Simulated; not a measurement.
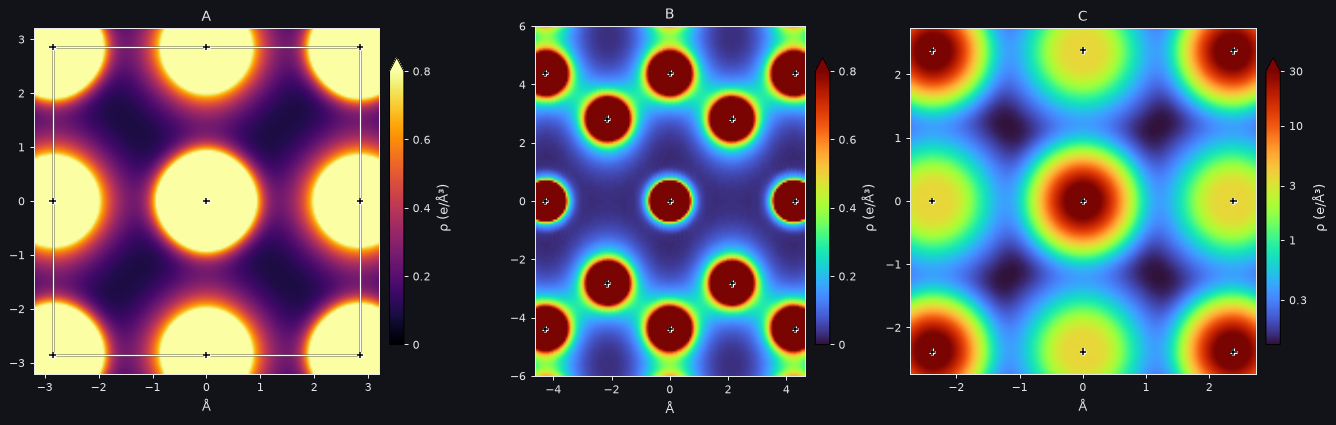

The valence charge density (pseudo) of 3 systems, each on a plane through atoms (crosses mark nuclei in the plane).

These are results of DFT PBE, scalar-relativistic, plane waves, PAW, not measurements.

System 1: LuN, the (010) plane of the conventional cell. Space group Fm-3m.

```yaml
crystal:
  lattice:
    - [4.76202, 0.00000, 0.00000]
    - [0.00000, 4.76202, 0.00000]
    - [0.00000, 0.00000, 4.76202]
  atoms:
    - { symbol: Lu, position: [0.00000, 0.00000, 0.00000] }
    - { symbol: Lu, position: [0.50000, 0.50000, 0.00000] }
    - { symbol: Lu, position: [0.50000, 0.00000, 0.50000] }
    - { symbol: Lu, position: [0.00000, 0.50000, 0.50000] }
    - { symbol: N, position: [0.50000, 0.00000, 0.00000] }
    - { symbol: N, position: [0.00000, 0.50000, 0.00000] }
    - { symbol: N, position: [0.00000, 0.00000, 0.50000] }
    - { symbol: N, position: [0.50000, 0.50000, 0.50000] }
```

System 2: YAs, the (100) plane of the conventional cell. Space group Fm-3m; changed on purpose from its base cell (volume × 0.94); computed pressure about 5 GPa in this cell.

System 3: NaGa4, the (100) plane of the conventional cell. Space group I4/mmm; computed without spin polarisation.

```
CELL_PARAMETERS angstrom
4.28814 0.00000 0.00000
0.00000 4.28814 0.00000
0.00000 0.00000 11.31224
ATOMIC_POSITIONS crystal
Na 0.00000 0.00000 0.00000
Na 0.50000 0.50000 0.50000
Ga 0.00000 0.00000 0.38902
Ga 0.50000 0.50000 0.88902
Ga 0.00000 0.00000 0.61098
Ga 0.50000 0.50000 0.11098
Ga 0.00000 0.50000 0.25000
Ga 0.50000 0.00000 0.75000
Ga 0.50000 0.00000 0.25000
Ga 0.00000 0.50000 0.75000
```

### Match each panel to its system.

Panel A is system 2, YAs: the plane holds Y and As. Y–As (2.85 Å): ρ is about 0.26 e/Å³ halfway. Panel B is system 3, NaGa4: the plane holds Na and Ga. Ga–Ga (2.66 Å): the density is about 0.28 e/Å³ at the midpoint. Panel C is system 1, LuN: the plane holds Lu and N. Lu–N (2.38 Å): the density is about 0.39 e/Å³ at the midpoint.

Wall times: PBE single point (2 atoms), 1.8 s on one thread; PBE cell relaxation (2 runs, 2 to 5 atoms), 26 to 94 s each on 1 to 2 threads. They ran on Arm Neoverse V1 or Intel Xeon 6975P-C (Granite Rapids), where recorded. Launch command of the longest: `dft run input.yaml --threads 2 --pin off --max-ram 5120MiB --backend cpu --events-out ev --progress --plain --runs-dir out`. Each time covers all that its run computed. Some hosts were shared with other jobs. The program was a development build.
